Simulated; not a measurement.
Ir: several calculations on one system

**1. Vibrations**

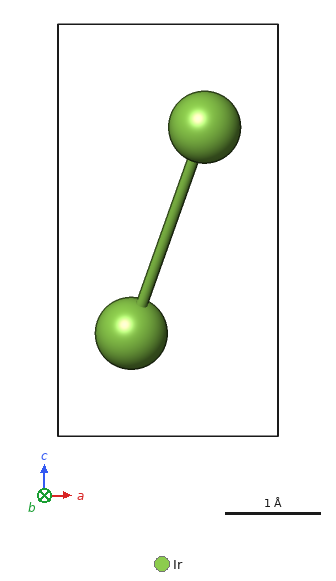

Lattice vibrations of crystalline Ir relaxed at 35 GPa, at the zone centre. The picture is a ball-and-stick view of the cell of the calculation, seen along the b axis.

These are results of DFT PBE, scalar-relativistic, plane waves, PAW, not measurements. Set-up: plane-wave cutoff 420 eV; k-point mesh 18 × 18 × 10; occupations fermi dirac; smearing width 0.15 eV; target pressure 35 GPa; no spin polarisation.

The frequencies depend somewhat on the k-mesh and the smearing.

> Give the spectrum at this point.

The calculation's cell holds 2 atoms, so there are 3 optical modes, in 2 levels. The optical modes span E₂g + B₁g. No level is unstable.

| level | symmetry | frequency (cm⁻¹) | activity |
| --- | --- | --- | --- |
| 1 | E₂g | 135 | Raman-active |
| 2 | B₁g | 238 | silent |

The modes drawn as arrows (one member of each degenerate set):

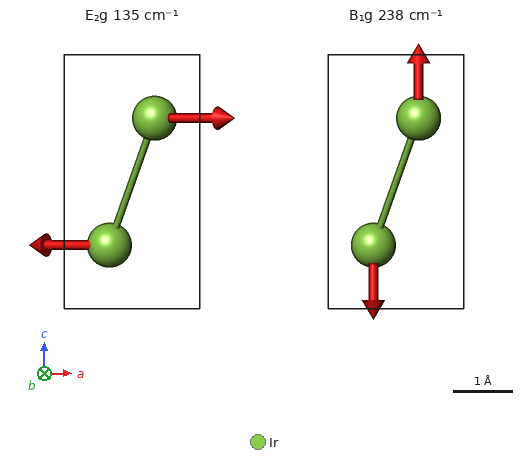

**2. Softest mode**

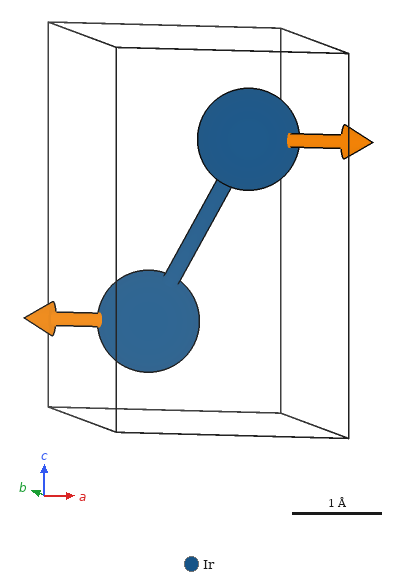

The lowest optical mode of solid Ir relaxed at 18 GPa, space group P6₃/mmc (No. 194), at the zone centre. The orange arrows are the displacements of the atoms (eigenvector over the root of the mass), of arbitrary overall length and sign. Style: ball-and-stick. Shown: the cell of the calculation, slightly off an axis.

Method: DFT PBE, scalar-relativistic, plane waves, PAW.

Input
```yaml
crystal:
  lattice:
    - [2.7069196407, 0.0, 0.0]
    - [-1.3534598203, 2.3442611748, 0.0]
    - [0.0, 0.0, 4.3896380371]
  atoms:
    - { symbol: Ir, position: [0.6666666667, 0.3333333333, 0.75] }
    - { symbol: Ir, position: [0.3333333333, 0.6666666667, 0.25] }
basis:
  ecutwfc: 420
kpoints:
  mp_grid: { grid: [18, 18, 10] }
hamiltonian:
  xc: pbe
scf:
  occupations: { method: fermi_dirac, width: 0.15 }
output:
  eigenvalues: true
phonons:
  method: dfpt
  eigenvectors: true
```

Command:
```bash
dft run input.yaml --threads 1 --pin off --max-ram 3072MiB --backend cpu --events-out ev --progress --plain --runs-dir out
```

The frequencies depend somewhat on the k-mesh and the smearing.

Question: Is this crystal at a minimum with respect to the drawn distortion?

Answer: Yes: this softest mode has a real frequency, and so have all others here. That speaks for this wave vector alone: the rest of the zone isn't judged here. This is the E₂g mode (doubly degenerate; one member of the set is drawn) at 126 cm⁻¹, the lowest optical level, Raman-active by symmetry. All motion is along a; atoms of one kind move against one another, with no net shift of their sublattice.

**3. Softest mode**

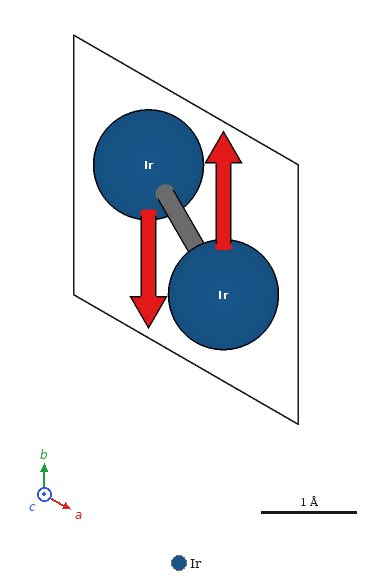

The lowest optical mode of solid Ir relaxed at 7 GPa, space group P6₃/mmc (No. 194), at the zone centre. The red arrows are the displacements of the atoms (eigenvector over the root of the mass), of arbitrary overall length and sign. Style: ball-and-stick. Shown: the cell of the calculation, along the c axis.

These are results of DFT PBE, scalar-relativistic, plane waves, PAW, not measurements.

The input:
```yaml
crystal:
  lattice:
    - [2.7323467156, 0.0, 0.0]
    - [-1.3661733578, 2.3662816677, 0.0]
    - [0.0, 0.0, 4.4278475092]
  atoms:
    - { symbol: Ir, position: [0.6666666667, 0.3333333333, 0.75] }
    - { symbol: Ir, position: [0.3333333333, 0.6666666667, 0.25] }
basis:
  ecutwfc: 420
kpoints:
  mp_grid: { grid: [18, 18, 10] }
hamiltonian:
  xc: pbe
scf:
  occupations: { method: fermi_dirac, width: 0.15 }
output:
  eigenvalues: true
phonons:
  method: dfpt
  eigenvectors: true
```

Command:
```bash
dft run input.yaml --threads 1 --pin off --max-ram 3072MiB --backend cpu --events-out ev --progress --plain --runs-dir out
```

The frequencies depend somewhat on the k-mesh and the smearing.

**Is this crystal at a minimum with respect to the drawn distortion?**

Yes: this softest mode has a real frequency, and so have all others here. That speaks for this wave vector alone: the rest of the zone isn't judged here. This is the E₂g mode (doubly degenerate; one member of the set is drawn) at 3.58 THz, the lowest optical level, Raman-active by symmetry. All motion is along b; atoms of one kind move against one another, with no net shift of their sublattice.

Run times: 3 timed runs behind this (PBE phonon) took 1.7 to 2 min of wall time each, on one thread of AMD EPYC 7R43 (Zen 3). The hosts were shared with other jobs. The program was a development build.
